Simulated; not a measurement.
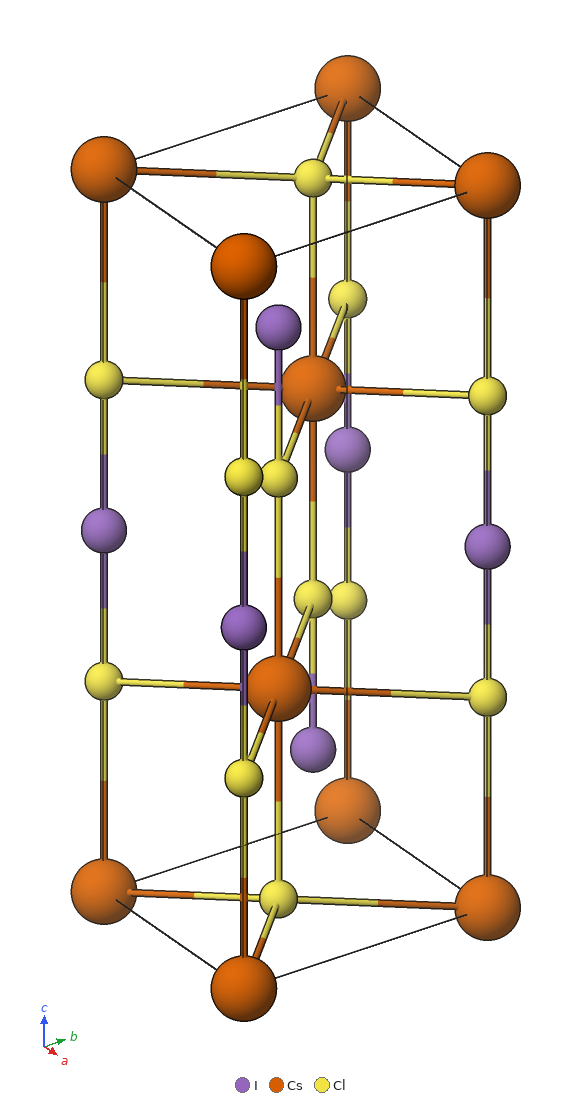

This ball-and-stick model is shown slightly off an axis. The conventional unit cell is drawn as a box. Cell: a = 6.40 Å, b = 6.40 Å, c = 12.35 Å, α = 90.00°, β = 90.00°, γ = 120.00°.

The model is a structure as deposited in the Crystallography Open Database, scaled to 103.4 % of the listed volume; its atoms and cell weren't optimised. An electronic-structure calculation with the program was run on it.

> Describe the crystal.

Formula: CsICl₂. The lattice is rhombohedral (trigonal R) and the space group R-3m (No. 166). The cell has 12 atoms, namely 3 Cs, 3 I, 6 Cl. Within bonding distance, the neighbour counts come to Cs 8, I 2 and Cl 5.

Run with an electronic-structure code, DFT, PAW plane waves, PBE and these settings: a plane-wave cutoff of 420 eV, k-points about 0.25 Å⁻¹ apart, Methfessel-Paxton smearing of 0.011 eV, no spin polarisation.

> Predict the gap.

A semiconductor at this level, with a gap of 2.20 eV on the k-mesh.

> What charge does Bader's analysis assign to each element?

Cs +0.87 e; I +0.27 e; Cl -0.57 e.

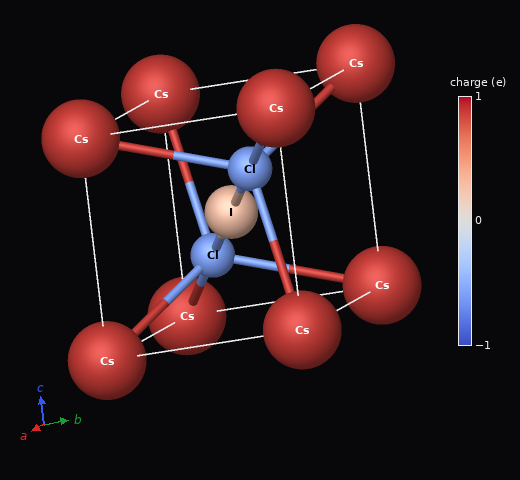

The atoms coloured by those charges. The run's cell of 4 atoms is drawn, so axes and origin can differ from the first picture.

> Is the structure relaxed at this level of theory?

No. The largest force is 0.11 eV/Å, on Cl. The pressure is 0.5 GPa, so the cell would expand.

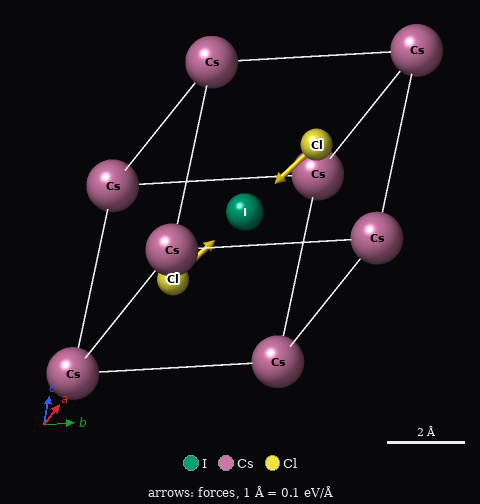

The forces as arrows. The run's cell of 4 atoms is drawn, so axes and origin can differ from the first picture.

The run behind this (4 atoms in its input) needed 23 s (wall time) on one thread (processor not recorded). The program was a development build.
